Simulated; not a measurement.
**Run report: W, single-point calculation (part 2 of 2)**

Continued. System: W (defect cell, 26 atoms in the cell). Method: DFT, PBE, plane waves, PAW, no spin polarisation; cutoff 420 eV, 4×4×4 k-mesh, Gaussian smearing of 0.1 eV. The structure derives from an entry of the Crystallography Open Database.

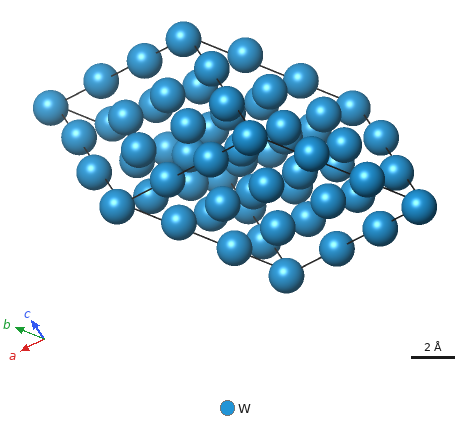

*The input geometry (spheres-only view of the cell of the calculation, seen at an oblique angle).*

### The program's output, continued
```
  k-point 0: bands = ["-53.6044", "-53.3702", "-53.3655", "-53.2977", "-53.2432", "-53.2315", "-53.2248", "-53.2219", "-53.2162", "-53.2008", "-53.2005", "-53.1994", "-53.1902", "-53.1818", "-53.1760", "-53.1712", "-53.1684", "-53.1683", "-53.1675", "-53.1467", "-53.1333", "-53.1233", "-53.1105", "-53.1093", "-53.0702", "-53.0700", "-18.0643", "-18.0122", "-17.9369", "-17.8946", "-17.8789", "-17.8763", "-17.8737", "-17.8612", "-17.8541", "-17.8488", "-17.8419", "-17.8391", "-17.8290", "-17.8206",
      "-17.8091", "-17.8078", "-17.7997", "-17.7953", "-17.7863", "-17.7815", "-17.7801", "-17.7714", "-17.7690", "-17.7673", "-17.7652", "-17.7469", "-17.7468", "-17.7317", "-17.7259", "-17.6965", "-17.6796", "-17.6678", "-17.6570", "-17.6501", "-17.6465", "-17.6354", "-17.5892", "-17.5800", "-17.4073", "-17.3886", "-17.3553", "-17.3394", "-17.3274", "-17.3054", "-17.2974", "-17.2974", "-17.2776", "-17.2689", "-17.2634", "-17.2618", "-17.2420", "-17.2313", "-17.1887", "-17.1866",
      "-17.1828", "-17.1798", "-17.1566", "-17.1559", "-17.1505", "-17.1384", "-17.1301", "-17.1240", "-17.1167", "-17.1047", "-17.1035", "-17.0773", "-17.0690", "-17.0617", "-17.0563", "-17.0504", "-17.0490", "-17.0431", "-17.0111", "-16.9952", "-16.9800", "-16.9277", "-16.9171", "-16.8748", "11.5585", "14.4631", "14.4922", "14.5091", "14.5433", "14.6807", "14.6869", "14.7772", "14.7954", "15.1703", "15.2633", "15.3013", "15.3889", "15.4049", "15.5767", "16.2738",
      "16.4933", "16.5005", "16.5384", "16.5607", "16.6597", "16.6859", "16.6882", "16.7831", "16.8206", "16.8257", "16.8277", "16.8611", "16.9980", "17.0012", "17.0971", "17.2386", "17.2871", "17.3907", "17.4499", "17.5425", "17.5768", "17.6326", "17.7062", "17.7890", "17.8132", "17.8996", "17.9891", "18.1527", "18.3330", "18.3930", "18.5150", "18.6169", "18.8971", "18.9011", "19.0090", "19.0672", "19.1220", "19.1785", "19.2266", "19.2567",
      "19.3541", "19.3768", "19.4085", "19.4482", "19.4907", "19.5034", "19.5430", "19.5945", "19.6016", "19.6490", "19.6883", "19.7033", "19.7611", "19.7936", "19.8425", "19.8812", "19.9034", "20.0130", "20.0654", "20.1702", "20.2065", "20.2391", "20.2767", "20.4562", "20.4985", "20.5909", "20.6876", "20.9547", "21.1162", "21.2180", "21.4409", "21.4775", "21.5318", "21.5806", "21.6140", "22.0362", "22.0865", "22.1407", "22.1529", "22.1784",
      "22.2683", "22.3318", "22.4005", "22.4554", "22.4560", "22.6943", "22.7695", "22.8099", "22.8963", "22.9426", "22.9901", "23.0845", "23.0927", "23.1540", "23.2990", "23.3239", "23.4471", "23.4744", "23.5631"]
  k-point 1: bands = ["-53.6044", "-53.3693", "-53.3658", "-53.2961", "-53.2457", "-53.2373", "-53.2232", "-53.2202", "-53.2150", "-53.2035", "-53.2000", "-53.1934", "-53.1928", "-53.1815", "-53.1778", "-53.1736", "-53.1695", "-53.1667", "-53.1617", "-53.1490", "-53.1334", "-53.1219", "-53.1111", "-53.1092", "-53.0704", "-53.0700", "-18.0790", "-18.0326", "-18.0138", "-17.9657", "-17.9383", "-17.9133", "-17.9080", "-17.9041", "-17.9015", "-17.8891", "-17.8873", "-17.8750", "-17.8590", "-17.8414",
      "-17.8358", "-17.8302", "-17.8295", "-17.8182", "-17.7968", "-17.7762", "-17.7660", "-17.7653", "-17.7402", "-17.7229", "-17.6930", "-17.6846", "-17.6733", "-17.6688", "-17.6425", "-17.6219", "-17.6105", "-17.5921", "-17.5904", "-17.5748", "-17.5544", "-17.5479", "-17.5362", "-17.5261", "-17.4220", "-17.3891", "-17.3851", "-17.3530", "-17.3483", "-17.3340", "-17.3287", "-17.3229", "-17.2876", "-17.2822", "-17.2738", "-17.2567", "-17.2512", "-17.2395", "-17.2060", "-17.1950",
      "-17.1926", "-17.1888", "-17.1766", "-17.1662", "-17.1475", "-17.1422", "-17.1401", "-17.1255", "-17.1151", "-17.1081", "-17.1077", "-17.0880", "-17.0811", "-17.0651", "-17.0621", "-17.0605", "-17.0532", "-17.0294", "-17.0164", "-17.0054", "-17.0043", "-16.9406", "-16.9199", "-16.8984", "11.8553", "13.7561", "14.5556", "14.5798", "14.6133", "14.9388", "14.9535", "15.0073", "15.0730", "15.1835", "15.2349", "15.2708", "15.4120", "15.5474", "15.6582", "16.1361",
      "16.2571", "16.3137", "16.4114", "16.5074", "16.6221", "16.6623", "16.7171", "16.8043", "16.8462", "16.8758", "16.8963", "16.8964", "17.0447", "17.0815", "17.2027", "17.2447", "17.3110", "17.3853", "17.4262", "17.5141", "17.5657", "17.6280", "17.6654", "17.7032", "17.7131", "17.8655", "18.0571", "18.2113", "18.3105", "18.3305", "18.4909", "18.5731", "18.6754", "18.7180", "18.7739", "18.8887", "18.9133", "18.9514", "19.0604", "19.1138",
      "19.1910", "19.2707", "19.3197", "19.3285", "19.3890", "19.4124", "19.4420", "19.4756", "19.5616", "19.5899", "19.6967", "19.7169", "19.7915", "19.7972", "19.8416", "19.9196", "19.9437", "20.0232", "20.1200", "20.1813", "20.2926", "20.3405", "20.3840", "20.4766", "20.5448", "20.6074", "20.7792", "20.9805", "21.0317", "21.0844", "21.1249", "21.2215", "21.5288", "21.6008", "21.6708", "21.7793", "21.8646", "21.9189", "21.9727", "22.1442",
      "22.2269", "22.2585", "22.4017", "22.4440", "22.5050", "22.5120", "22.5152", "22.5982", "22.6202", "22.8346", "22.9391", "23.0068", "23.0971", "23.1116", "23.1663", "23.1740", "23.1835", "23.3615", "23.5022"]
  k-point 2: bands = ["-53.6044", "-53.3682", "-53.3664", "-53.2943", "-53.2472", "-53.2431", "-53.2230", "-53.2187", "-53.2104", "-53.2084", "-53.2016", "-53.1911", "-53.1871", "-53.1820", "-53.1787", "-53.1782", "-53.1694", "-53.1672", "-53.1540", "-53.1537", "-53.1338", "-53.1207", "-53.1116", "-53.1090", "-53.0707", "-53.0698", "-18.0952", "-18.0930", "-18.0186", "-17.9893", "-17.9649", "-17.9464", "-17.9455", "-17.9336", "-17.9184", "-17.9090", "-17.9026", "-17.8971", "-17.8894", "-17.8713",
      "-17.8688", "-17.8572", "-17.8519", "-17.8317", "-17.8169", "-17.7968", "-17.7378", "-17.7242", "-17.7096", "-17.6907", "-17.6455", "-17.6266", "-17.6207", "-17.6129", "-17.5876", "-17.5725", "-17.5412", "-17.5361", "-17.5332", "-17.5215", "-17.4848", "-17.4596", "-17.4426", "-17.4389", "-17.4242", "-17.4132", "-17.4032", "-17.3712", "-17.3653", "-17.3461", "-17.3458", "-17.3384", "-17.3237", "-17.3210", "-17.3001", "-17.2869", "-17.2738", "-17.2551", "-17.2377", "-17.2144",
      "-17.2119", "-17.1886", "-17.1662", "-17.1601", "-17.1589", "-17.1515", "-17.1495", "-17.1395", "-17.1331", "-17.1222", "-17.1013", "-17.1009", "-17.0918", "-17.0836", "-17.0676", "-17.0610", "-17.0466", "-17.0391", "-17.0306", "-17.0127", "-17.0050", "-16.9559", "-16.9229", "-16.9142", "12.6411", "12.7064", "14.7381", "14.7958", "14.8429", "14.9205", "14.9209", "15.0165", "15.0489", "15.4602", "15.6399", "15.6645", "15.7576", "15.8165", "15.8210", "15.8611",
      "15.8779", "15.9613", "16.0824", "16.2727", "16.2979", "16.5908", "16.6044", "16.6625", "16.9086", "16.9331", "16.9372", "16.9814", "17.0595", "17.0951", "17.1395", "17.2661", "17.2664", "17.3181", "17.4859", "17.5585", "17.5807", "17.6762", "17.7513", "17.7991", "17.8220", "17.9296", "18.1139", "18.1160", "18.1439", "18.2833", "18.5076", "18.5557", "18.6171", "18.7073", "18.7208", "18.7473", "18.8254", "18.9246", "18.9578", "18.9758",
      "18.9944", "19.0621", "19.0625", "19.1236", "19.1338", "19.2489", "19.2697", "19.4238", "19.4546", "19.5608", "19.6118", "19.6457", "19.6855", "19.7526", "19.8166", "19.9007", "19.9785", "20.0457", "20.1956", "20.3292", "20.3968", "20.5066", "20.5408", "20.5948", "20.8208", "20.8461", "20.8823", "20.9286", "20.9625", "21.0224", "21.0417", "21.0573", "21.1232", "21.1985", "21.3702", "21.4857", "21.8106", "21.8680", "21.9832", "22.0663",
      "22.1175", "22.1330", "22.1762", "22.3890", "22.4013", "22.4434", "22.5258", "22.5522", "22.6537", "22.7148", "22.8601", "22.8999", "23.0171", "23.1014", "23.1991", "23.2167", "23.2664", "23.3460", "23.3820"]
  k-point 17: bands = ["-53.6044", "-53.3672", "-53.3671", "-53.2928", "-53.2523", "-53.2366", "-53.2246", "-53.2230", "-53.2179", "-53.2136", "-53.1872", "-53.1861", "-53.1825", "-53.1804", "-53.1762", "-53.1759", "-53.1747", "-53.1671", "-53.1657", "-53.1537", "-53.1311", "-53.1248", "-53.1121", "-53.1048", "-53.0709", "-53.0699", "-18.1212", "-18.0374", "-18.0098", "-18.0019", "-17.9973", "-17.9963", "-17.9850", "-17.9801", "-17.9610", "-17.9336", "-17.9261", "-17.9108", "-17.8903", "-17.8827",
      "-17.8592", "-17.8513", "-17.8385", "-17.8253", "-17.8110", "-17.7934", "-17.7505", "-17.7087", "-17.6885", "-17.6334", "-17.5938", "-17.5873", "-17.5829", "-17.5716", "-17.5618", "-17.5512", "-17.5448", "-17.5242", "-17.4964", "-17.4822", "-17.4649", "-17.4511", "-17.4456", "-17.4390", "-17.4335", "-17.4069", "-17.4006", "-17.3973", "-17.3890", "-17.3540", "-17.3529", "-17.3324", "-17.3298", "-17.3049", "-17.2883", "-17.2495", "-17.2369", "-17.2260", "-17.2204", "-17.2137",
      "-17.2074", "-17.2069", "-17.1985", "-17.1694", "-17.1693", "-17.1664", "-17.1536", "-17.1408", "-17.1403", "-17.1347", "-17.1330", "-17.1228", "-17.1161", "-17.1012", "-17.0965", "-17.0715", "-17.0619", "-17.0347", "-17.0314", "-17.0284", "-17.0283", "-16.9555", "-16.9132", "-16.9121", "13.0158", "13.0501", "14.1474", "14.1883", "14.3118", "14.3521", "15.1204", "15.5446", "15.5787", "15.5937", "15.7021", "15.7963", "15.9560", "15.9573", "16.0579", "16.0937",
      "16.1190", "16.1199", "16.1751", "16.2319", "16.3538", "16.3592", "16.4784", "16.4787", "16.5539", "16.6463", "16.9170", "17.0604", "17.0702", "17.2637", "17.2999", "17.3012", "17.3552", "17.4093", "17.5157", "17.6505", "17.7035", "17.7766", "17.8201", "17.8602", "18.0198", "18.0209", "18.0334", "18.0912", "18.1317", "18.2405", "18.2736", "18.2822", "18.3442", "18.4896", "18.5221", "18.5402", "18.6427", "18.6476", "18.6960", "18.7122",
      "18.8372", "18.9169", "18.9288", "18.9360", "18.9976", "19.4115", "19.4505", "19.4971", "19.5571", "19.6021", "19.6668", "19.7190", "19.8071", "19.8336", "19.9720", "20.0305", "20.0895", "20.2542", "20.2623", "20.4030", "20.4034", "20.4427", "20.4987", "20.6528", "20.7145", "20.7601", "20.8229", "20.8380", "20.8744", "20.9076", "20.9598", "21.0854", "21.0970", "21.1675", "21.2007", "21.2788", "21.4702", "21.4839", "21.6246", "21.7371",
      "21.8056", "21.9783", "22.0591", "22.1884", "22.3756", "22.4269", "22.5357", "22.5765", "22.5909", "22.5921", "22.6692", "22.8557", "22.8812", "23.0010", "23.1917", "23.4735", "23.5129", "23.5268", "23.5633"]
```

### Results in brief

```csv
quantity,value
outcome,converged
electrons treated,364
free energy,−269990.7540 eV
Fermi energy,20.451 eV
gap on the k-point mesh,none (metallic)
pressure,−4.48 GPa
largest force (length of the vector),0.022 eV/Å
hardware,"4 threads of Intel Xeon @ 2.30GHz, 28 GiB of memory available, shared host"
wall time,17 s (CPU time 63 s)
peak memory,2.1 GiB
```

### Notes

Settings noted for this run: basis.xc_grid set to 2. Spin–orbit coupling is left out, which matters for W.
